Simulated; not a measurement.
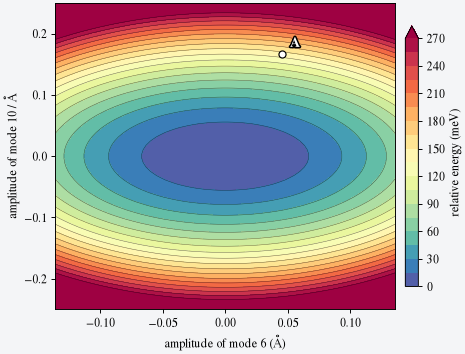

SrO (Fm-3m, No. 225; 4 atoms in the cell). The energy is mapped over two normal modes frozen in (zone-centre modes of the 4-atom cell of this scan, which folds in the wave vector (0, 0, 1/2) of the primitive cell). The first coordinate is: amplitude of mode 6 (216 cm⁻¹), largest displacement; the second: amplitude of mode 10 (286 cm⁻¹), largest displacement. Nothing is relaxed (the cell and all other modes fixed). The grid has 7 × 7 points; 16 points were computed and 33 follow by symmetry. Points are written as (first, second). Energies: meV per cell, counted from the lowest grid point. Level of theory: DFT LDA, scalar-relativistic, plane waves, PAW. Settings: cutoff 520 eV, k-mesh 9×9×8 in the order of the run's cell vectors, gaussian smearing 0.05 eV, no spin polarisation.

The picture shows filled contours, one colour for all values above the top of the scale, the point A. Between grid points the surface is interpolated.

Which way does the force act at A, and how strong is it?

A, at (0.045 Å, 0.167 Å), is not a stationary point. The computed force is 390 meV for each Å towards smaller values of the first coordinate and 1700 meV for each Å towards smaller values of the second coordinate.

Cost: the run behind this (4 atoms in its input) needed 21 min on one thread of Arm Neoverse N1. Launch command: `dft run input.yaml --threads 1 --pin off --max-ram 2048MiB --backend cpu --events-out ev --progress --plain --runs-dir out`. The host was shared, and the program was a development build.
